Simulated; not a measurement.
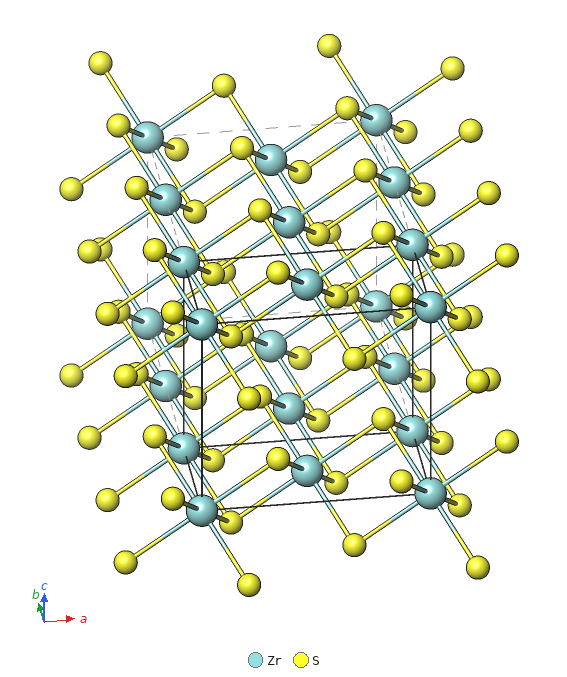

We look at a ball-and-stick model of the crystal from a general direction. The structure is repeated 1×3×1 times; solid lines mark one conventional unit cell. Some neighbours outside the box are added.

ZrS₂, space group C2/m (No. 12), a = 6.28 Å, b = 3.36 Å, c = 5.89 Å, α = 90.00°, β = 90.00°, γ = 90.00°.

Electronic-structure method: unnamed code, DFT PBEsol, scalar-relativistic, plane waves, PAW. Parameters: a kinetic-energy cutoff of 420 eV, k-points about 0.24 Å⁻¹ apart, Gaussian smearing of 0.05 eV, no spin polarisation.

**Classify it as metallic or gapped, with the value.**

A semiconductor at this level, with a gap of 0.12 eV on the k-mesh (the true edges may lie between mesh points, so the gap can be somewhat smaller).

**Give the pressure and its sign.**

The computed pressure is 9.8 GPa (compressed: it would expand). The stress isn't hydrostatic: its largest component is 17.6 GPa in size.

The starting point was a structure as deposited in the Crystallography Open Database. The cell was then strained or its atoms displaced on purpose. An electronic-structure calculation with the program was run on it.

At this level of theory the cell isn't at rest (compressed, at 10 GPa and force components up to 0.9 eV/Å), so its distances can differ from those at equilibrium, the more so the softer the solid.

Timing: the PBEsol single point behind this (3 atoms in its input) took 9.6 s (wall time) on one thread (processor not recorded). The program was a development build.
